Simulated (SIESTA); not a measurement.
System: ZnS, space group F-43m (No. 216).

Structure:
```
Zn S
1.0
     0.00000    2.70200    2.70200
     2.70200    0.00000    2.70200
     2.70200    2.70200    0.00000
Zn S
1 1
Direct
  0.75000 0.75000 0.75000
  0.00000 0.00000 0.00000
```

Method: DFT in numerical atomic orbitals with pseudopotentials, no spin polarisation; energies at scaled volumes of the given cell, shape and fractions fixed, counted from the fit's minimum, third-order Birch-Murnaghan fit (SIESTA 5.4.2). Level: PBE.

- k mesh: 9×9×9
- occupations: Fermi–Dirac
- smearing width: 0.05 eV
- potentials: PseudoDojo 0.4 standard, converted to PSML, two zetas on semicore shells
- program settings: basis DZP, mesh cutoff 800 Ry

Predict the energy and pressure against volume. The volume takes the values 18.54, 18.94, 19.33, 19.73, 20.12, 20.52, 20.91 Å³/atom.

A third-order Birch–Murnaghan fit gives V0 = 20.35 Å³/atom, B0 = 70.3 GPa and B′ = 4.6. The energy is 41.91 meV/atom at volume 18.54 Å³/atom and 3.28 meV/atom at 20.91 Å³/atom; the lowest computed point is at volume 20.52 Å³/atom (0.20 meV/atom), in a single well. The pressure falls from 8.13 GPa at volume 18.54 Å³/atom to −1.84 GPa at 20.91 Å³/atom, and changes sign near 20.36 Å³/atom.

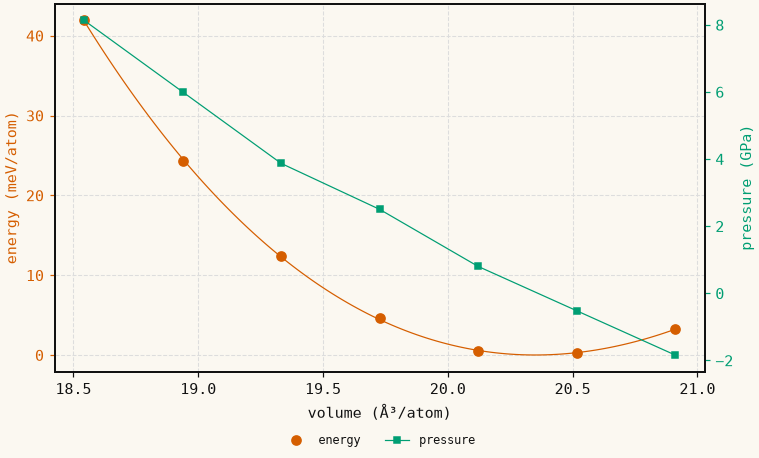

Caveats: mulliken charges mean little with such far-reaching orbitals; short basis over semicore shells; valence orbitals made in semicore potential.

A run of the PBE equation of state behind this (2 atoms in its input) needed 8.3 min of wall time on one thread of Intel Xeon at 2.5 GHz (Skylake/Cascade Lake). The host was shared, so the time is rough.
